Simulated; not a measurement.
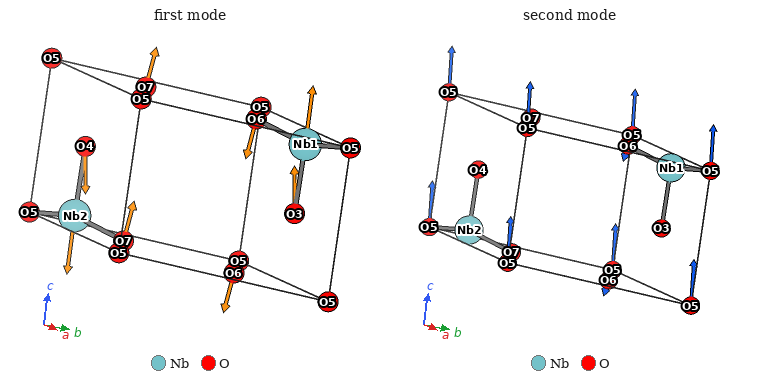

The system is Nb2O5 (C2/m, No. 12; 7 atoms in the cell); the picture shows the reference structure; its two panels give the patterns of the first and the second mode as arrows. The energy is mapped over two normal modes frozen in (zone-centre modes of the 7-atom cell of this scan). First axis: amplitude of mode 4 (119 cm⁻¹), largest displacement. Second axis: amplitude of mode 12 (294 cm⁻¹), largest displacement. Nothing is relaxed (the cell and all other modes fixed). The scan uses an 11 × 11 grid; 66 points were computed and 55 follow by symmetry. Points are written as (first, second). Energies: meV per cell, counted from the lowest grid point. These are results of an electronic-structure code, DFT PBEsol, scalar-relativistic, plane waves, PAW, not measurements. Settings: cutoff 520 eV, k-mesh 8×8×8, gaussian smearing 0.05 eV, no spin polarisation.

Its coordinates:

```yaml
crystal:
  lattice:
    - [6.43338, -1.91033, 0.01013]
    - [6.43338, 1.91033, 0.01013]
    - [-0.05193, 0.00000, 3.95965]
  atoms:
    - { symbol: Nb, position: [0.85337, 0.85337, 0.93712] }
    - { symbol: Nb, position: [0.14663, 0.14663, 0.06288] }
    - { symbol: O, position: [0.85116, 0.85116, 0.48676] }
    - { symbol: O, position: [0.14884, 0.14884, 0.51324] }
    - { symbol: O, position: [0.00000, 0.00000, 0.00000] }
    - { symbol: O, position: [0.68483, 0.68483, 0.00379] }
    - { symbol: O, position: [0.31517, 0.31517, 0.99621] }
```

Range: amplitude of mode 4 (119 cm⁻¹), largest displacement from −0.210 to 0.210 Å; amplitude of mode 12 (294 cm⁻¹), largest displacement from −0.186 to 0.186 Å.

**Predict the map.**

The lowest grid point is at (0.000 Å, 0.000 Å). No other kind of well shows on this grid. The highest grid point, (−0.210 Å, −0.186 Å), lies 439 meV above the lowest. The gap on the k-mesh is 2.2 eV at the lowest point and runs from 2.0 to 2.2 eV over the map.

| second ↓, first → | −0.210 | −0.168 | −0.126 | −0.084 | −0.042 | 0.000 | 0.042 | 0.084 | 0.126 | 0.168 | 0.210 |
| --- | --- | --- | --- | --- | --- | --- | --- | --- | --- | --- | --- |
| 0.186 | 439 | 315 | 222 | 158 | 121 | 107 | 114 | 141 | 185 | 245 | 320 |
| 0.149 | 395 | 272 | 180 | 117 | 81 | 68 | 76 | 104 | 148 | 209 | 285 |
| 0.112 | 361 | 239 | 148 | 86 | 50 | 38 | 47 | 75 | 120 | 181 | 257 |
| 0.074 | 337 | 215 | 125 | 63 | 28 | 17 | 26 | 55 | 101 | 162 | 238 |
| 0.037 | 323 | 201 | 111 | 50 | 15 | 4 | 14 | 43 | 89 | 150 | 226 |
| 0.000 | 318 | 196 | 107 | 46 | 11 | 0 | 10 | 39 | 85 | 146 | 223 |
| −0.037 | 323 | 201 | 111 | 50 | 15 | 4 | 14 | 43 | 89 | 150 | 226 |
| −0.074 | 337 | 215 | 125 | 63 | 28 | 17 | 26 | 55 | 101 | 162 | 238 |
| −0.112 | 361 | 239 | 148 | 86 | 50 | 38 | 47 | 75 | 120 | 181 | 257 |
| −0.149 | 395 | 272 | 180 | 117 | 81 | 68 | 76 | 104 | 148 | 209 | 285 |
| −0.186 | 439 | 315 | 222 | 158 | 121 | 107 | 114 | 141 | 185 | 245 | 320 |

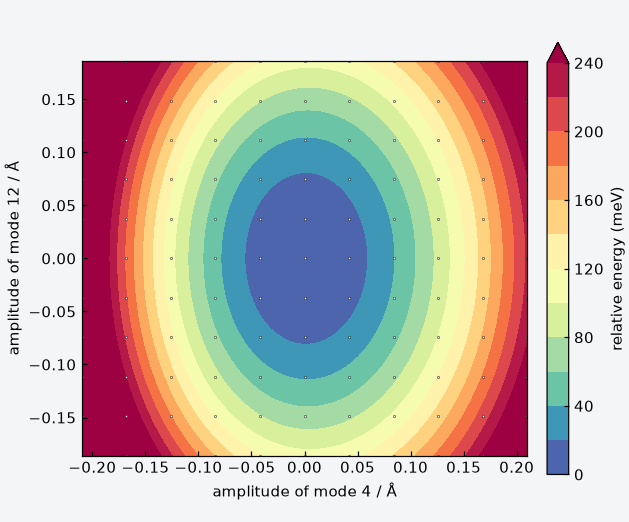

In the figure: filled contours, dots at the grid points, one colour for all values above the top of the scale. Between grid points the surface is interpolated.

Time for the 66 points that were run: 16 min on 4 threads of Arm Neoverse V2, with other jobs on the host.

PAW datasets: the set soft_1.
